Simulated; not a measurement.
# Run report: PtRh, single-point calculation

- system: PtRh (R-3m, 2 atoms in the cell)
- method: DFT, r2SCAN, all-electron datasets made for the crystal

The structure derives from a Materials Project entry.

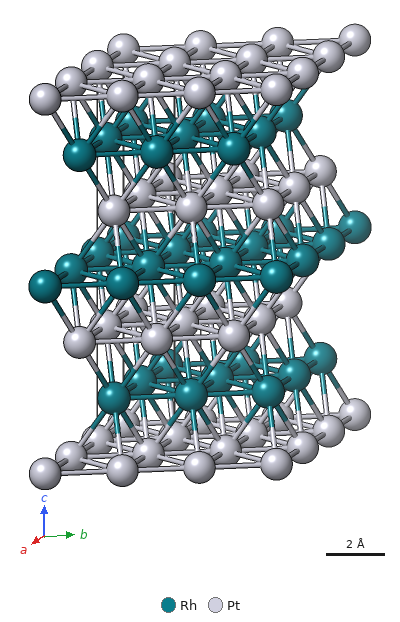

The structure as given in the input (ball-and-stick view of the cell 3 times as large as that of the calculation, set on its symmetry axes, repeated 3 × 3 × 1, seen slightly off an axis). Near neighbours in the crystal (not all of them lie inside the picture): Rh has 6 Pt at 2.74 Å and 6 Rh at 2.74 Å; Pt has 6 Pt at 2.74 Å and 6 Rh at 2.74 Å.

### Input
```yaml
crystal:
  lattice:
    - [1.370260657, 0.7911203592, 4.4762400203]
    - [-1.370260657, 0.7911203592, 4.4762400203]
    - [0.0, -1.5822407184, 4.4762400203]
  atoms:
    - { symbol: Rh, position: [0.5, 0.5, 0.5] }
    - { symbol: Pt, position: [0.0, 0.0, 0.0] }
  symmetry: { detect: false }
kpoints:
  mp_grid: { grid: [13, 13, 13] }
scf:
  occupations: { method: fermi_dirac, width: 0.05 }
hamiltonian:
  xc: r2scan
  pseudopotentials: { kind: all_electron, datasets: crystal }
output:
  forces: true
  stress: true
  eigenvalues: true
  efg: { contact_densities: true }
```

Run on 1 thread of Arm Neoverse V1, 24 GiB of memory available, shared host.

Run as:
```bash
dft run input.yaml --threads 1 --pin off --max-ram 2048MiB --backend cpu --events-out ev --progress --plain --runs-dir out
```

### Output
```
basis.fft_grid_basis auto: the FFT boxes are laid along the combinations [[1, 0, -1], [0, 1, -1], [0, 0, 1]] of the cell's own vectors, 2.741, 2.741 and 4.748 Å long. The dense box has 20×20×36 points. Along the cell's own vectors, as sized, it would have 36×36×36, 3.24 times as many. Of the 12 symmetry operations that the crystal satisfies within crystal.symmetry.tolerance (time reversal apart; of a slab, those that keep its plane) the dense box along the cell's own vectors carries 12, and the one as laid loses 8 of those. basis.fft_grid_basis: typed keeps the cell's own vectors: state it where this run's energies or levels are differenced outside the engine with another run's, or held beside a run that keeps those vectors.
hamiltonian.pseudopotentials.datasets: crystal makes datasets for this crystal and solves the spheres of its atoms anew in each pass: cutoff 280.0 eV, the density's 1960.0 eV; recipe 6444269ad18a.33.16, for an error of 0.50 meV an atom under PBE, 1.0 meV for the cell; an energy difference from a run of another recipe may be off by several times the error for the cell, under r2SCAN by more, where some 0.1 meV an atom stays at smaller errors; Rh in spheres of 1.365 Å, 17 of its electrons in bands; Pt in spheres of 1.365 Å, 18 of its electrons in bands
Rh, Pt: output.efg is read without spin–orbit coupling, which moves field gradients at and beside such atoms by some per cent and up to a factor of two; PAW files take it under magnetization.noncollinear and magnetization.spin_orbit
Engine: dft, aarch64-unknown-linux-gnu
Pseudopotentials: kind: all_electron
Pseudopotential: Rh, paw, valence charge 17, recommended cutoff 280 eV (normal), crystal/all_electron/r2scan/scalar/gaussian/Rh, Koelling and Harmon's equation, gaussian nucleus
Pseudopotential: Pt, paw, valence charge 18, recommended cutoff 280 eV (normal), crystal/all_electron/r2scan/scalar/gaussian/Pt, Koelling and Harmon's equation, gaussian nucleus
Functional definition: r2SCAN
  parameter k0 = 0.174
  parameter k1 = 0.065
  parameter a1 = 4.9479
  exchange = r2scan_x(k0 = k0, k1 = k1, a1 = a1)
  correlation = r2scan_c
Error: memory limit exceeded: the `scf loop` phase needs 3.22 GiB against the run's memory maximum of 2.00 GiB; largest carriers: site augmentations 2.32 GiB, ion tables 0.41 GiB, unmodelled-tail allowance 0.28 GiB, wavefunctions 0.11 GiB, density mixer 0.04 GiB; this run sums exchange and correlation above basis.xc_grid: 1 (its plan line states the level, which a resume's fixed deck keeps): xc box scratch, where this phase holds it, is freed by typing basis.xc_grid: 1 where that is served, the dense box, on which forces and the stress change with where the atoms sit on the grid; above 1 it holds sets of fields, each of the dense FFT grid's size, one where xc_sum_sets_ram_shed is told, and more where that grid is small for the threads, which a lower --threads can ease, or where more sets divide its points along the first axis more evenly among the threads; basis.xc_grid: 2 can take less where it holds more than four sets; beside a kernel that the sum folds it holds no such fields, which stand under nonlocal-correlation fold; on files that bring a core charge a lower level frees more under converged xc re-evaluation or converged xc re-evaluation excess, where this phase holds it, and far more under ion tables or, behind the SCF, source scf tables, which hold that charge on the exchange–correlation grid, the cube of the level in points for each point of the dense grid (where the key is left out runs that use forces, runs that use the stress, dielectric runs by a finite field, finite-displacement phonons, runs of phonons.displacement_patterns under a GGA or a meta-GGA, phonons by method: dfpt, dielectric runs by the response, runs on support functions, runs on PAW files under a meta-GGA or a hybrid on one, runs at kind: all_electron or under a hybrid on a GGA, runs under a text's formulas of a gradient, and runs on PAW files that evaluate rPW86 or Becke's exchange or LYP's correlation can take a finer level, which can go by the root key accuracy; a number is taken as typed; a frozen pass over a finer state takes that state's level too); a lower level also moves a phonon response's frequencies, a U that a linear-response series measures and a field's Born charges, by the response (dielectric, § Limitations, in the input reference) or by a finite field; with basis.ecutrho_ratio left out a phonons.method: dfpt run under a GGA can take a denser grid at level 1, and more memory; under checkpoint.post_process_only, output.atomic_orbital_hamiltonian's pass stands at its saved state's level: that level is lowered only in the run that saves the state, and a lower --threads takes less chiefly on a dense grid that is small for the threads; a later phase of this entry needs more than this one; wavefunction blocks cannot be spilled: a run that solves its atoms' spheres anew in each pass reads every wavefunction block at once
with nothing else changed it takes a maximum of at least 3.22 GiB, with nothing to spare, and 3.55 GiB leaves up to a tenth: --max-ram 3.55GiB where that set the maximum, else more of the term that did, and with no share typed, where 3.55 GiB is over 0.88 of the host's memory or its container's limit, a share of 0.88 or more that holds the maximum too (--max-ram-frac F), where one does; The budget is ten elevenths of this run's memory maximum, which was set by `override`, `--max-ram`. Only more of that lifts it, as far as the next of its terms, where there is one: `probe`, the memory found free on the host or within its container's limit (plus what this process already holds); `hard-limit-fraction`, `--max-ram-frac`'s share of the host's memory or its container's limit, at most the whole. Or run on fewer --threads (every phase holds memory for each worker), or reduce the deck (k-points, bands, cutoff, basis.xc_grid; a resume cannot: its deck is fixed); --dry-run prints the memory plan (there is none under scf.eigensolver.kind: dense, nor of a phonons: deck that is refused for the q-mesh of its integrals; under relax.cell it leaves out what runs after the relaxation; the manual's page Python interface lists what else it leaves out, under The engine at run.memory_plan())
```

### What the run reported

```csv
quantity,value
outcome,refused by the program
space group (tolerance 0.01 Å),R-3m (166)
```

### Diagnosis

Settings chosen away from the usual ones: hamiltonian.xc = "r2scan", crystal.symmetry = {"detect": false}. The program refused the input: “memory limit exceeded: the `scf loop` phase needs 3.22 GiB against the run's memory maximum of 2.00 GiB; largest carriers: site augmentations 2.32 GiB, ion tables 0.41 GiB, unmodelled-tail allowance 0.28 GiB, wavefunctions 0.11 GiB, density mixer 0.04 GiB …”

Time and hardware: the run behind this (2 atoms in its input) lasted 1.3 s of wall time on one thread of Arm Neoverse V1. The machine was shared, so the time is rough. The program was a development build.
